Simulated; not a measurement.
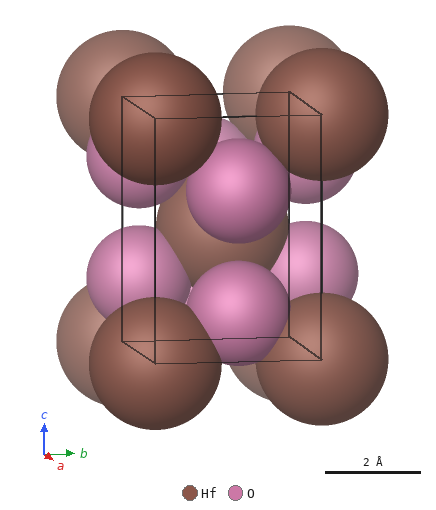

View slightly off an axis, drawn as a space-filling model. The conventional unit cell is outlined; an atom on or near a face, edge or corner is repeated at each equivalent position.

HfO$_{2}$, space group P4_2/nmc (No. 137), a = 3.577 Å, b = 3.577 Å, c = 5.202 Å, α = 90.00°, β = 90.00°, γ = 90.00°. Starting structure: a structure listed in the Materials Project. Earlier steps of the study may have refined or changed the cell and positions. An electronic-structure calculation with the program was run on it.

This one geometry was computed with an electronic-structure code (DFT, plane waves, PAW) at six levels of theory: dielectric-dependent PBE0 (fraction 1/eps_inf of PBE), LC-wPBE, r2SCAN, LDA, PBE0 and PBE with spin-orbit coupling. It was relaxed beforehand with r2SCAN.

Q: Which level gives the highest pressure at this volume, and what does that say about its equilibrium volume?

A: Highest: PBE with spin-orbit coupling (5.6 GPa), which points to the largest equilibrium volume. Lowest, with the smallest volume: LDA (-8.5 GPa). Levels within 0.5 GPa of each other can't be told apart.

Q: How does the band gap change with the level of theory?

A: LDA: a gap of 4.51 eV, indirect; PBE with spin-orbit coupling: a gap of 4.73 eV, indirect; r2SCAN: a gap of 5.26 eV, indirect; dielectric-dependent PBE0 (fraction 1/eps_inf of PBE): a gap of 6.61 eV, indirect; PBE0: a gap of 7.13 eV, indirect; LC-wPBE: a gap of 11.94 eV, indirect.

Q: Collect the results in a table.

A:
| level | cutoff (eV) | k-mesh of the run's cell | gap (eV) | pressure (GPa) |
| --- | --- | --- | --- | --- |
| dielectric-dependent PBE0 (fraction 1/eps_inf of PBE) | 420 | 4×4×4 | 6.61 | 1.2 |
| LC-wPBE | 420 | 4×4×4 | 11.94 | -0.9 |
| r2SCAN | 500 | 8×8×6 | 5.26 | 0.0 |
| LDA | 420 | 8×8×6 | 4.51 | -8.5 |
| PBE0 | 420 | 4×4×4 | 7.13 | 0.0 |
| PBE with spin-orbit coupling | 420 | 8×8×6 | 4.73 | 5.6 |

Gaps are taken on the k-mesh, the band path or extra points of each run.

Cost: 6 timed runs behind this (inputs of 6 atoms) needed 8.9 s to 5 min of wall time each (median 67 s), on 4 threads of Intel Xeon at 2.5 GHz (Skylake/Cascade Lake). Of these: LDA single point, 8.9 s; r2SCAN single point, 19 s; LC-wPBE single point, 91 s; PBE0 single point, 4.1 min. Launch command: `dft run input.yaml --threads 4 --pin off --max-ram 7372MiB --backend cpu --events-out ev --progress --plain --runs-dir out`. Each time covers all that its run computed. The hosts were shared, so the times are rough. The program was a development build.
